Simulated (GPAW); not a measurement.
# AlN (P6_3mc) in GPAW: convergence with empty bands an atom in the response

Aim: find how far empty bands an atom in the response must go before the results for AlN settle, at LDA. This setting moves, with any that are tied to it; all else stays.

All numbers are computed with GPAW 26.7.0; they aren't measurements. Logs are shortened: lines on timing, memory, paths and dates and some standing lists are left out, and cuts for length are marked. The log counts tension as positive stress, the text compression.

## (1) Starting point

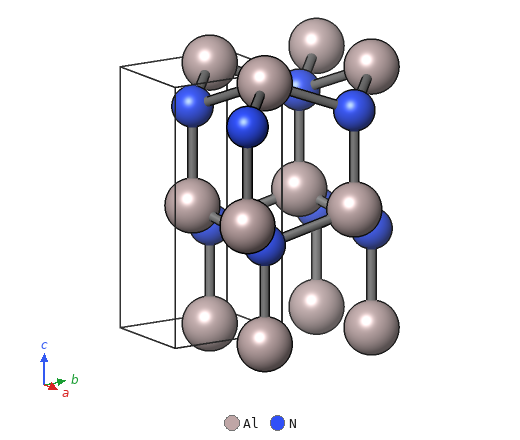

The structure, seen slightly off an axis (aluminium light grey, nitrogen blue).

## (2) With empty bands an atom in the response 2

The input, run.py:

```python
import numpy as np
from ase.dft.bandgap import bandgap
from ase.io import read, write
from gpaw import GPAW, PW
from gpaw.response.df import DielectricFunction

atoms = read('POSCAR')

calc = GPAW(mode=PW(600),
            xc='LDA',
            kpts={'size': (8, 8, 5), 'gamma': True},
            occupations={'name': 'fermi-dirac', 'width': 0.001},
            nbands=18,
            convergence={'density': 1e-06},
            maxiter=150,
            txt='gpaw.txt')
atoms.calc = calc
energy = atoms.get_potential_energy()
calc.write('gs.gpw')
write('result.traj', atoms)
print(f'Energy: {energy:.6f} eV')
print('Fermi level:', round(calc.get_fermi_level(), 4), 'eV')
print(f'Gap: {bandgap(calc)[0]:.4f} eV, direct: {bandgap(calc, direct=True)[0]:.4f} eV')

for size in [(12, 12, 7)]:
    name = 'x'.join(str(n) for n in size)
    dense = calc.fixed_density(kpts={'size': size, 'gamma': True},
                               nbands=22, convergence={'bands': 16, 'eigenstates': 1e-7},
                               update_fermi_level=True, txt=f'dense-{name}.txt')
    dense.write(f'{name}.gpw', mode='all')
    df = DielectricFunction(f'{name}.gpw', frequencies=np.array([0.0]), hilbert=False, eta=0.001,
                            ecut=80, nbands=16, intraband=False, txt=f'df-{name}.txt')
    for xc in ['RPA']:
        for direction in ['x', 'y', 'z', [0, 1, 1], [1, 0, 1], [1, 1, 0]]:
            e0, e = df.get_macroscopic_dielectric_constant(xc=xc, direction=direction)
            print(f'{name} {xc} {direction}: {e0:.4f} without, {e:.4f} with local fields')
```

The input, POSCAR:

```
AlN
1.0
    3.1130000000      0.0000000000      0.0000000000
   -1.5565000000      2.6959370820      0.0000000000
    0.0000000000      0.0000000000      4.9810000000
Al N
2 2
Direct
    0.6666666667      0.3333333333      0.5000000000
    0.3333333333      0.6666666667      0.0000000000
    0.6666666667      0.3333333333      0.8800000000
    0.3333333333      0.6666666667      0.3800000000
```

Potentials or basis: the program's PAW data sets (release 1.2.1) made for this functional, pw.

The run is started by

```
> OMP_NUM_THREADS=1 python run.py
```

Wall time 70 s (1 thread of Arm Neoverse V1, shared host); peak memory 0.36 GiB.

Results:

```
Free energy                             : -32.4993 eV
Band gap on the k mesh                  : 4.25 eV, direct
Electronic dielectric tensor (diagonal) : 4.19, 4.19, 4.34
```

## (3) With empty bands an atom in the response 3

run.py, as its differences from that of step 2:

```diff
@@ -27,3 +27,3 @@
     dense = calc.fixed_density(kpts={'size': size, 'gamma': True},
-                               nbands=22, convergence={'bands': 16, 'eigenstates': 1e-7},
+                               nbands=26, convergence={'bands': 20, 'eigenstates': 1e-7},
                                update_fermi_level=True, txt=f'dense-{name}.txt')
@@ -31,3 +31,3 @@
     df = DielectricFunction(f'{name}.gpw', frequencies=np.array([0.0]), hilbert=False, eta=0.001,
-                            ecut=80, nbands=16, intraband=False, txt=f'df-{name}.txt')
+                            ecut=80, nbands=20, intraband=False, txt=f'df-{name}.txt')
     for xc in ['RPA']:
```

POSCAR is that of step 2.

Potentials or basis: the program's PAW data sets (release 1.2.1) made for this functional, pw.

The run is started by

```
> OMP_NUM_THREADS=1 python run.py
```

Wall time 98 s (1 thread of Arm Neoverse V1, shared host); peak memory 0.37 GiB.

Results:

```yaml
Free_energy: -32.4993 eV
Band_gap_on_the_k_mesh: 4.25 eV, direct
Electronic_dielectric_tensor_diagonal: 4.26, 4.26, 4.43
```

## (4) With empty bands an atom in the response 5

run.py, as its differences from that of step 3:

```diff
@@ -27,3 +27,3 @@
     dense = calc.fixed_density(kpts={'size': size, 'gamma': True},
-                               nbands=26, convergence={'bands': 20, 'eigenstates': 1e-7},
+                               nbands=34, convergence={'bands': 28, 'eigenstates': 1e-7},
                                update_fermi_level=True, txt=f'dense-{name}.txt')
@@ -31,3 +31,3 @@
     df = DielectricFunction(f'{name}.gpw', frequencies=np.array([0.0]), hilbert=False, eta=0.001,
-                            ecut=80, nbands=20, intraband=False, txt=f'df-{name}.txt')
+                            ecut=80, nbands=28, intraband=False, txt=f'df-{name}.txt')
     for xc in ['RPA']:
```

POSCAR is that of step 3.

The run is started by

```
> OMP_NUM_THREADS=1 python run.py
```

Wall time 2.2 min (1 thread of Arm Neoverse V1, shared host); peak memory 0.39 GiB.

Results:

```
Free energy                             : -32.4993 eV
Band gap on the k mesh                  : 4.25 eV, direct
Electronic dielectric tensor (diagonal) : 4.28, 4.28, 4.45
```

## (5) With empty bands an atom in the response 8

run.py, as its differences from that of step 4:

```diff
@@ -27,3 +27,3 @@
     dense = calc.fixed_density(kpts={'size': size, 'gamma': True},
-                               nbands=34, convergence={'bands': 28, 'eigenstates': 1e-7},
+                               nbands=46, convergence={'bands': 40, 'eigenstates': 1e-7},
                                update_fermi_level=True, txt=f'dense-{name}.txt')
@@ -31,3 +31,3 @@
     df = DielectricFunction(f'{name}.gpw', frequencies=np.array([0.0]), hilbert=False, eta=0.001,
-                            ecut=80, nbands=28, intraband=False, txt=f'df-{name}.txt')
+                            ecut=80, nbands=40, intraband=False, txt=f'df-{name}.txt')
     for xc in ['RPA']:
```

POSCAR is that of step 4.

The run is started by

```
> OMP_NUM_THREADS=1 python run.py
```

Wall time 3.5 min (1 thread of Arm Neoverse V1, shared host); peak memory 0.43 GiB.

The run converged. Its results:

| Item | Value |
| --- | --- |
| Free energy | -32.4993 eV |
| Band gap on the k mesh | 4.25 eV, direct |
| Electronic dielectric tensor (diagonal) | 4.28, 4.28, 4.45 |

## (6) With empty bands an atom in the response 12

run.py, as its differences from that of step 5:

```diff
@@ -27,3 +27,3 @@
     dense = calc.fixed_density(kpts={'size': size, 'gamma': True},
-                               nbands=46, convergence={'bands': 40, 'eigenstates': 1e-7},
+                               nbands=62, convergence={'bands': 56, 'eigenstates': 1e-7},
                                update_fermi_level=True, txt=f'dense-{name}.txt')
@@ -31,3 +31,3 @@
     df = DielectricFunction(f'{name}.gpw', frequencies=np.array([0.0]), hilbert=False, eta=0.001,
-                            ecut=80, nbands=40, intraband=False, txt=f'df-{name}.txt')
+                            ecut=80, nbands=56, intraband=False, txt=f'df-{name}.txt')
     for xc in ['RPA']:
```

POSCAR is that of step 5.

Potentials or basis: the program's PAW data sets (release 1.2.1) made for this functional, pw.

The run is started by

```
> OMP_NUM_THREADS=1 python run.py
```

Run time: 5.6 min. Hardware: 1 thread of Arm Neoverse V1, shared host; peak memory 0.47 GiB.

Results (log left out):

| Property | Result |
| --- | --- |
| Free energy | -32.4993 eV |
| Band gap on the k mesh | 4.25 eV, direct |
| Electronic dielectric tensor (diagonal) | 4.28, 4.28, 4.46 |

## (7) With empty bands an atom in the response 18

run.py, as its differences from that of step 6:

```diff
@@ -27,3 +27,3 @@
     dense = calc.fixed_density(kpts={'size': size, 'gamma': True},
-                               nbands=62, convergence={'bands': 56, 'eigenstates': 1e-7},
+                               nbands=86, convergence={'bands': 80, 'eigenstates': 1e-7},
                                update_fermi_level=True, txt=f'dense-{name}.txt')
@@ -31,3 +31,3 @@
     df = DielectricFunction(f'{name}.gpw', frequencies=np.array([0.0]), hilbert=False, eta=0.001,
-                            ecut=80, nbands=56, intraband=False, txt=f'df-{name}.txt')
+                            ecut=80, nbands=80, intraband=False, txt=f'df-{name}.txt')
     for xc in ['RPA']:
```

POSCAR is that of step 6.

The run is started by

```
> OMP_NUM_THREADS=1 python run.py
```

Run time: 9.6 min. Hardware: 1 thread of Arm Neoverse V1, shared host; peak memory 0.54 GiB.

It converged, with:

* Free energy: -32.4993 eV
* Band gap on the k mesh: 4.25 eV, direct
* Electronic dielectric tensor (diagonal): 4.28, 4.28, 4.46

## (8) With empty bands an atom in the response 26

run.py, as its differences from that of step 7:

```diff
@@ -27,3 +27,3 @@
     dense = calc.fixed_density(kpts={'size': size, 'gamma': True},
-                               nbands=86, convergence={'bands': 80, 'eigenstates': 1e-7},
+                               nbands=118, convergence={'bands': 112, 'eigenstates': 1e-7},
                                update_fermi_level=True, txt=f'dense-{name}.txt')
@@ -31,3 +31,3 @@
     df = DielectricFunction(f'{name}.gpw', frequencies=np.array([0.0]), hilbert=False, eta=0.001,
-                            ecut=80, nbands=80, intraband=False, txt=f'df-{name}.txt')
+                            ecut=80, nbands=112, intraband=False, txt=f'df-{name}.txt')
     for xc in ['RPA']:
```

POSCAR is that of step 7.

Potentials or basis: the program's PAW data sets (release 1.2.1) made for this functional, pw.

The run is started by

```
> OMP_NUM_THREADS=1 python run.py
```

gpaw.txt:

```text
__  _  _
 | _ |_)|_||  |
 |__||  | ||/\| - 26.7.0

Input parameters:
  mode=PW(ecut=600.0),
  convergence={'density': 1e-06},
  kpts=MonkhorstPack(size=(8, 8, 5), gamma=True),
  maxiter=150,
  nbands=18,
  occupations=Occupations(name='fermi-dirac', width=0.001),
  xc=XC(name='LDA')

Diagonalizing LCAO Hamiltonian
Converting LCAO to pw mode

           N

           Al
        N

        Al

Atoms  # Å, Bohr magnetons
|   | symbol |         x |        y |        z |    initial magnetic moments |
|---|--------|-----------|----------|----------|-----------------------------|
| 0 |     Al |  1.556500 | 0.898646 | 2.490500 | ( 0.0000,  0.0000,  0.0000) |
| 1 |     Al | -0.000000 | 1.797291 | 0.000000 | ( 0.0000,  0.0000,  0.0000) |
| 2 |      N |  1.556500 | 0.898646 | 4.383280 | ( 0.0000,  0.0000,  0.0000) |
| 3 |      N | -0.000000 | 1.797291 | 1.892780 | ( 0.0000,  0.0000,  0.0000) |

Unit cell  # Å
| periodic |         x |        y |        z |  lengths |     angles |
|----------|-----------|----------|----------|----------|------------|
|      yes |  3.113000 | 0.000000 | 0.000000 | 3.113000 |  90.000000 |
|      yes | -1.556500 | 2.695937 | 0.000000 | 3.113000 |  90.000000 |
|      yes |  0.000000 | 0.000000 | 4.981000 | 4.981000 | 120.000000 |

Number of symmetries: 6
Symmetry operations  # r_c * U_cc + t_c -> r_c
|   | kind |            matrix            |
|---|------|------------------------------|
| 0 |  σ   |  1, 1, 0,  0,-1, 0,  0, 0, 1 |
| 1 |  E   |  1, 0, 0,  0, 1, 0,  0, 0, 1 |
| 2 |  C3  |  0, 1, 0, -1,-1, 0,  0, 0, 1 |
| 3 |  σ   |  0,-1, 0, -1, 0, 0,  0, 0, 1 |
| 4 |  σ   | -1, 0, 0,  1, 1, 0,  0, 0, 1 |
| 5 |  C3  | -1,-1, 0,  1, 0, 0,  0, 0, 1 |

BZ-sampling:
  Number of BZ points: 320
  Number of IBZ points: 40

  Monkhorst-Pack size: [8, 8, 5]
  Monkhorst-Pack shift: [0.0625, 0.0625, 0.0]

K-points  # in reciprocal-cell coordinates
|     |                                coordinates |     weight |
|-----|--------------------------------------------|------------|
|   0 | (  0.00000000,   0.00000000,   0.00000000) | 0.00312500 |
|   1 | (  0.00000000,   0.00000000,   0.20000000) | 0.00625000 |
|   2 | (  0.00000000,   0.00000000,   0.40000000) | 0.00625000 |
|   3 | (  0.12500000,   0.00000000,  -0.40000000) | 0.01875000 |
|   4 | (  0.12500000,   0.00000000,  -0.20000000) | 0.01875000 |
|   5 | (  0.12500000,   0.00000000,   0.00000000) | 0.01875000 |
|   6 | (  0.12500000,   0.00000000,   0.20000000) | 0.01875000 |
|   7 | (  0.12500000,   0.00000000,   0.40000000) | 0.01875000 |
|   8 | (  0.25000000,  -0.12500000,   0.00000000) | 0.01875000 |
|   9 | (  0.25000000,  -0.12500000,   0.20000000) | 0.03750000 |
| ... |                                            |            |
|  39 | (  0.50000000,   0.50000000,   0.40000000) | 0.01875000 |

Plane wave coefficients: 1418
Cutoff: 600.0 eV

Spin-components: 1 (collinear spins)
Bands:           18
Projectors:      20
Spin-degeneracy: 2
Datatype:        complex128

Parallelization:
  kpt:    1
  domain: 1
  band:   1

Density:
  Valence electrons: 16.0
  Components: 1
  Grid points: [18 18 30]
  Charge: 0.0  # |e|

Potential:
  Grid points: [18 18 30]

species:
  Al:
    name:    Aluminium
    Z:       13.0
    valence: 3
    core:    10
    charge:  0.0  # [|e|]
    compensation charges:
      type: gauss
      rc: 0.34  # [Å]
      lmax: 2
    cutoffs:
      filter: 1.91  # [Å]
      core: 2.36  # [Å]
    projectors
    | kind |    occ | energy [eV] | rcut [Å] |
    |------|--------|-------------|----------|
    |   3s |  2.000 |      -7.830 |    1.085 |
    |   3p |  1.000 |      -2.783 |    1.085 |
    |    s |        |      19.382 |    1.085 |
    |    p |        |      24.428 |    1.085 |
    |    d |        |       0.000 |    1.085 |

    Using partial waves for Al as LCAO basis

  N:
    name:    Nitrogen
    Z:       7.0
    valence: 5
    core:    2
    charge:  0.0  # [|e|]
    compensation charges:
      type: gauss
      rc: 0.18  # [Å]
      lmax: 2
    cutoffs:
      filter: 1.11  # [Å]
      core: 0.96  # [Å]
    projectors
    | kind |    occ | energy [eV] | rcut [Å] |
    |------|--------|-------------|----------|
    |   2s |  2.000 |     -18.420 |    0.603 |
    |   2p |  3.000 |      -7.237 |    0.529 |
    |    s |        |       8.791 |    0.603 |
    |    p |        |      19.974 |    0.529 |
    |    d |        |       0.000 |    0.577 |

    Using partial waves for N as LCAO basis

Reference energy: -16098.591502  # eV

eigensolver:
  PPCG
  Converge bands: occupied
  niter=2

density mixing:
  MSR1-Mixer
  Pratt-step length: 0.05
  Maximum mixing coefficient: 0.75
  Old densities: 10
  SVD Regularization: 0.005
  Good broyden scale: 1.0
  Trust region scale: 1.0
  Backstep threshold: 4.0
  History deletion threshold: 6.0
  Fourier metric: weight=20.0, sigma=0.015

occupation numbers:
  Fermi-Dirac:
    width: 0.0010  # eV

poisson solver:
  ecut: 4800.0  # eV

xc functional:
  name: None

convergence criteria:
- Maximum integral of absolute [dens]ity change: 1e-06 electrons / valence electron
- Maximum [total energy] change in last 3 cyles: 0.0005 eV / valence electron
- Maximum integral of absolute [eigenst]ate change: 4e-08 eV^2 / valence electron
maximum number of iterations: 150

SCF iterations
|iter     | |      energy | eigst |  dens |
|---------|-|-------------|-------|-------|
|iter:   1| |  -36.638673 | -0.27 |       |
|iter:   2| |  -35.600108 | -2.05 | -0.55 |
|iter:   3| |  -32.525937 | -0.78 | -0.61 |
|iter:   4| |  -32.503004 | -2.97 | -1.25 |
|iter:   5| |  -32.499253 | -3.56 | -1.57 |
|iter:   6| |  -32.499306c| -5.87 | -2.74 |
|iter:   7| |  -32.499316c| -6.57 | -3.15 |
|iter:   8| |  -32.499316c| -7.90c| -4.31 |
|iter:   9| |  -32.499316c| -7.58c| -4.60 |
|iter:  10| |  -32.499316c| -8.56c| -5.12 |
|iter:  11| |  -32.499316c| -9.82c| -6.06c|

Converged in 11 steps
Energy contributions relative to reference atoms: (reference = -16098.591502)

Energy contributions:
  Kinetic:          32.155491
  Coulomb:         -27.307083
  Zero:             -0.041835
  External:          0.000000
  Xc:              -37.305889
  Entropy:          -0.000000
  Spinorbit:         0.000000
  ----------------------------
  Free energy:     -32.499316
  Extrapolated:    -32.499316

dipole moment: (-0.000000, -0.000001, -6.848914)  # |e|*Ang

Fermi level: 6.282
Eigenvalues  # (at kpt = [0.000, 0.000, 0.000])
| band index |      eig [eV] | occ [0-2] |
|------------|---------------|-----------|
|          0 |        -9.184 |     2.000 |
|          1 |        -6.967 |     2.000 |
|          2 |        -0.185 |     2.000 |
|          3 |         5.018 |     2.000 |
|          4 |         5.018 |     2.000 |
|          5 |         5.672 |     2.000 |
[... 8 lines left out ...]
|         14 |        18.817 |     0.000 |
|         15 |        18.817 |     0.000 |
|        ... |               |           |
|         17 |        20.534 |     0.000 |

Gap: 4.245 eV
Transition (v -> c):
  (s=0, k=0, n=7, [0.00, 0.00, 0.00]) -> (s=0, k=0, n=8, [0.00, 0.00, 0.00])
No difference between direct/indirect transitions
# Writing to gs.gpw (mode='')
```

stdout:

```text
Energy: -32.499316 eV
Fermi level: 6.2817 eV
Gap: 4.2451 eV, direct: 4.2451 eV
12x12x7 RPA x: 4.6356 without, 4.2838 with local fields
12x12x7 RPA y: 4.6356 without, 4.2838 with local fields
12x12x7 RPA z: 4.8154 without, 4.4601 with local fields
12x12x7 RPA [0, 1, 1]: 4.7255 without, 4.3719 with local fields
12x12x7 RPA [1, 0, 1]: 4.7255 without, 4.3719 with local fields
12x12x7 RPA [1, 1, 0]: 4.6356 without, 4.2838 with local fields
```

Wall time 17 min (1 thread of Arm Neoverse V1, shared host); peak memory 0.63 GiB.

Results:

| Quantity | Value |
| --- | --- |
| Free energy | -32.4993 eV |
| Band gap on the k mesh | 4.25 eV, direct |
| Electronic dielectric tensor (diagonal) | 4.28, 4.28, 4.46 |

## (9) Summary

```tsv
empty bands an atom in the response	dielectric constant	SCF cycles	CPU time (s)	peak memory (GiB)
2	4.237	11	70	0.36
3	4.314	11	98	0.37
5	4.333	11	130	0.39
8	4.338	11	210	0.43
12	4.341	11	340	0.47
18	4.342	11	580	0.54
26	4.343	11	1000	0.63
```

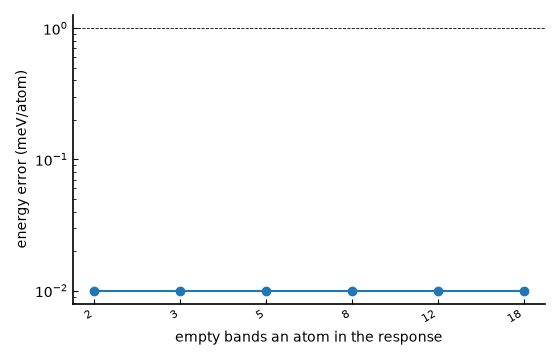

Size of the energy error against the tightest run, which is left out; errors under 0.01 meV/atom are drawn at 0.01, and the dashed line marks 1 meV/atom.

Against the tightest run, the dielectric constant stays within 0.05 from 3 on. The tightest run that finished is the yardstick and may itself not be fully converged.

Caveats: the long-wavelength limit can be off by a per cent or two; an odd mesh through Γ misses points on the zone boundary, where band edges often lie.
